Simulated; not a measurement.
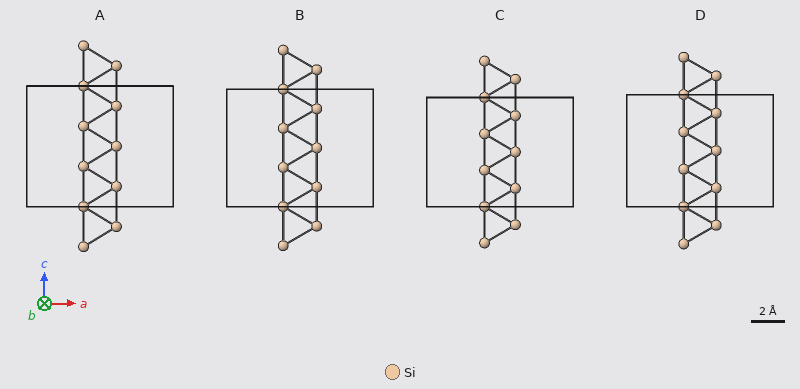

4 geometries from one relaxation of a wire of composition Si, in shuffled order. The picture is a ball-and-stick view of the 3 repeat of the cell, with the vacuum cut short, seen along the b axis.

Case: strip chain of atoms.

Level of theory: DFT PBE, scalar-relativistic, plane waves, PAW. (plane-wave cutoff 420 eV; k-point mesh 1 × 1 × 28; occupations gaussian; smearing width 0.05 eV; collinear spin; cell relaxed at fixed a, b, alpha, beta, gamma; force threshold 0.01 eV/Å; at most 45 steps)

**Order the frames from highest to lowest energy.**

C, D, B, A. They are steps 0, 1, 2, 15, at +0.523 eV per cell of the calculation, +0.159 eV per cell of the calculation, +16.3 meV per cell of the calculation relative to the last. After 11 accepted moves (15 points after the start) the energy has fallen by 0.523 eV per cell of the calculation. The largest force component goes from 3 to 0.00052 eV/Å. The line search rejected the trial steps at points 5, 11, 12 of the run, counted from 0. At 1 point the geometry stayed and the basis and grid were re-selected for the new cell (energy shift of 1.7 meV per cell of the calculation at most each time). The largest moves relative to the structure's centre, 0.062 Å, are those of Si atoms. Along the periodic axis the drawn cell goes c 6.778 → 7.490 Å (+10.5 %). Among the contacts that change: Si–Si 2.259 → 2.497 Å, Si–Si 2.226 → 2.393 Å. The program noted that the starting moments weren't kept. Cost: 3.3 min on 2 threads of Intel(R) Xeon(R) Processor @ 2.50GHz (Skylake/Cascade Lake) (shared host), peak memory 0.52 GiB.

Limits of the set-up: the k-point mesh may be coarse for a cell with partly filled bands.
